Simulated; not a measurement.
A series of calculations on TiAl3

### Scan

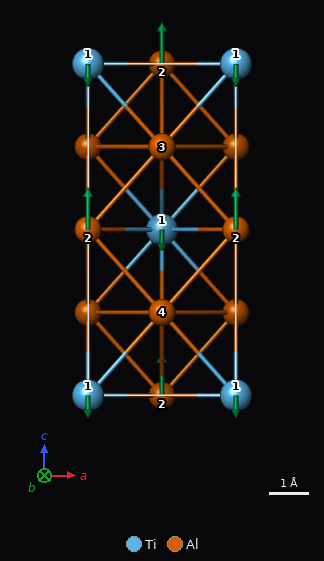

Crystalline TiAl$_{3}$ (I4/mmm): a normal mode at the zone centre is frozen in with the cell fixed, the amplitude being the largest displacement of an atom. The picture shows the reference cell. The green arrows give the direction of positive displacement. The picture is a ball-and-stick view of the conventional cell (2 times the calculation's cell), seen along the b axis. Lengths and directions refer to the drawn axes.

Level of theory: DFT PBEsol, scalar-relativistic, plane waves, PAW. Settings: plane-wave cutoff 420 eV; k-point mesh 18 × 18 × 18; occupations gaussian; smearing width 0.15 eV; no spin polarisation. Energies (free energies at the smearing named) are counted from the relaxed crystal.

```xyz
4
Lattice="-1.9078 1.9078 4.2770 1.9078 -1.9078 4.2770 1.9078 1.9078 -4.2770" Properties=species:S:1:pos:R:3 pbc="T T T"
Ti    0.0000    0.0000    0.0000
Al    0.0000    0.0000    4.2770
Al    0.0000    1.9078    2.1385
Al    1.9078    0.0000    2.1385
```

Predict the energy profile (the amplitude: −0.120, −0.090, −0.060, −0.030, 0.000, 0.015, 0.030, 0.045, 0.060, 0.075, 0.090, 0.105, 0.120 Å).

| largest displacement (Å) | ΔE (meV/cell) |
| --- | --- |
| −0.120 | 46.0 |
| −0.090 | 25.8 |
| −0.060 | 11.5 |
| −0.030 | 2.9 |
| 0.000 | 0.0 |
| 0.015 | 0.7 |
| 0.030 | 2.9 |
| 0.045 | 6.4 |
| 0.060 | 11.5 |
| 0.075 | 17.9 |
| 0.090 | 25.8 |
| 0.105 | 35.2 |
| 0.120 | 46.0 |

Points that are alike by symmetry were computed once.

The harmonic wavenumber of the mode is 203 cm⁻¹, a stable vibration. Of the computed points the lowest is at the amplitude 0.00 Å, 0.0 meV/cell. At the ends of the scan the energy is 46.0 meV/cell (−0.12 Å) and 46.0 meV/cell (0.12 Å). The well is symmetric. The distortion takes the space group from I4/mmm to I4mm.

The computed profile (hollow markers are points alike by symmetry):

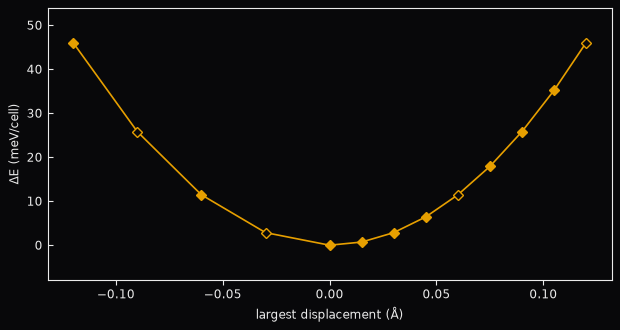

### Scan

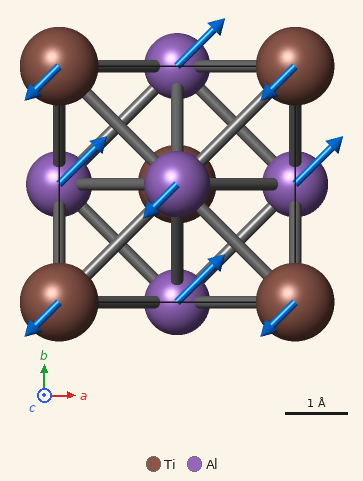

Energy scan for solid TiAl3 (I4/mmm), in which a normal mode at the zone centre (one arbitrary combination within a set of 2 degenerate modes) is frozen in with the cell fixed, the amplitude being the largest displacement of an atom. The picture shows the reference cell. The blue arrows give the direction of positive displacement. The picture is a ball-and-stick view of the conventional cell (2 times the calculation's cell), seen along the c axis. Lengths and directions refer to the drawn axes.

The calculation used DFT PBEsol, scalar-relativistic, plane waves, PAW. Settings: plane-wave cutoff 420 eV; k-point mesh 18 × 18 × 18; occupations gaussian; smearing width 0.15 eV; no spin polarisation. Energies (free energies at the smearing named) are counted from the relaxed crystal.

```
Ti Al
1.0
    -1.90777    1.90777    4.27700
     1.90777   -1.90777    4.27700
     1.90777    1.90777   -4.27700
Ti Al
1 3
Direct
  0.00000 0.00000 0.00000
  0.50000 0.50000 0.00000
  0.75000 0.25000 0.50000
  0.25000 0.75000 0.50000
```

Q: Give the energy at each point (the amplitude: −0.120, −0.090, −0.060, −0.030, 0.000, 0.030, 0.060, 0.090, 0.105, 0.120 Å).

A:
```tsv
largest displacement (Å)	E − E(ref) (meV/cell)
−0.120	125.2
−0.090	70.9
−0.060	31.7
−0.030	7.9
0.000	0.0
0.030	7.9
0.060	31.7
0.090	70.9
0.105	96.2
0.120	125.2
```

Points that are alike by symmetry were computed once.

The harmonic wavenumber of the mode is 228 cm⁻¹, a stable vibration. Of the computed points the lowest is at the amplitude 0.00 Å, 0.0 meV/cell. The end points stand at 125.2 meV/cell (−0.12 Å) and 125.2 meV/cell (0.12 Å). The well is symmetric.

As a plot (hollow markers are points alike by symmetry):

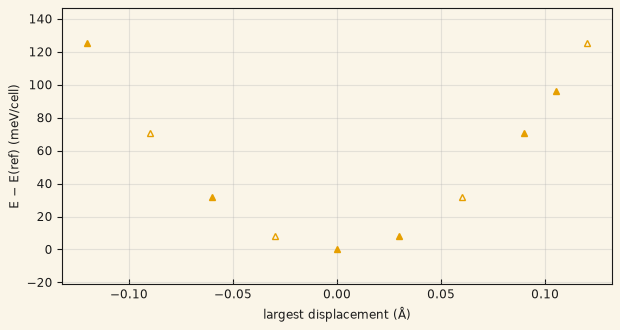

### Softest mode

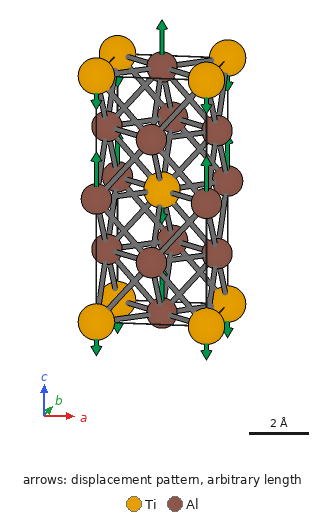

The lowest optical mode of a crystal of TiAl$_{3}$, space group I4/mmm (No. 139), at the zone centre. The green arrows give the relative displacements of the atoms. The picture is a ball-and-stick view of the conventional cell (2 times the calculation's cell), seen slightly off an axis. Lengths and directions refer to the drawn axes.

The calculation used DFT PBEsol, scalar-relativistic, plane waves, PAW. Set-up: plane-wave cutoff 420 eV; k-point mesh 18 × 18 × 18; occupations gaussian; smearing width 0.15 eV; no spin polarisation.

Q: Is this crystal at a minimum with respect to the drawn distortion?

A: Yes: this softest mode has a real frequency, and so have all others here. That speaks for this wave vector alone: the rest of the zone isn't judged here. This is the A₂u mode at 6.10 THz, the lowest optical level, infrared-active by symmetry. The Al (4d) atoms hardly move; the Al (2b) sublattice moves against the Ti sublattice, along c; the kinetic energy is shared as Al 65 %, Ti 35 %. In this calculation the crystal has no gap, so free carriers would screen its infrared response.

Wall times, where recorded: PBEsol single point (14 runs, 4 atoms), 14 s to 1.7 min each on 1 to 2 threads; PBEsol phonon run, 6.7 min on 2 threads. They ran on Intel Xeon 6975P-C (Granite Rapids) or Intel Xeon at 2.5 GHz (Skylake/Cascade Lake). Launch command of the longest: `dft run input.yaml --threads 2 --pin off --max-ram 5120MiB --backend cpu --events-out ev --progress --plain --runs-dir out`. Each time covers all that its run computed. The hosts were shared, and the program was a development build.
